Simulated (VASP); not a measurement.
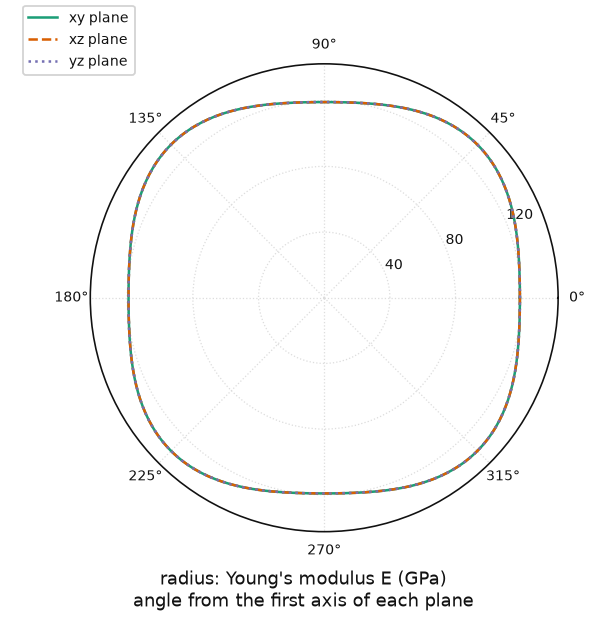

The figure shows the Young's modulus as a function of direction in the xy, xz and yz planes.

Method: plane-wave DFT, no spin polarisation; elastic constants in Voigt order on the axes of the given cell (VASP 6.6.1). Level: PBEsol.

Question: For which of these solids was it computed?
A. TeRh, Pm-3m (No. 221), 18.0 Å³/atom
B. NaI, Fm-3m (No. 225), 32.9 Å³/atom
C. GaSb, F-43m (No. 216), 28.6 Å³/atom

Answer: A, TeRh: E along x, y, z: 119, 119, 119 GPa. The others give: GaSb, E along x, y, z: 55.3, 55.3, 55.3 GPa; NaI, E along x, y, z: 33.4, 33.4, 33.4 GPa.

Cost: 3 timed runs behind this (PBEsol elastic-constant; inputs of 2 atoms) took 2.9 to 40 min of wall time each, on one MPI rank of various AMD EPYC and Intel Xeon processors. The hosts were shared, so the times are rough.
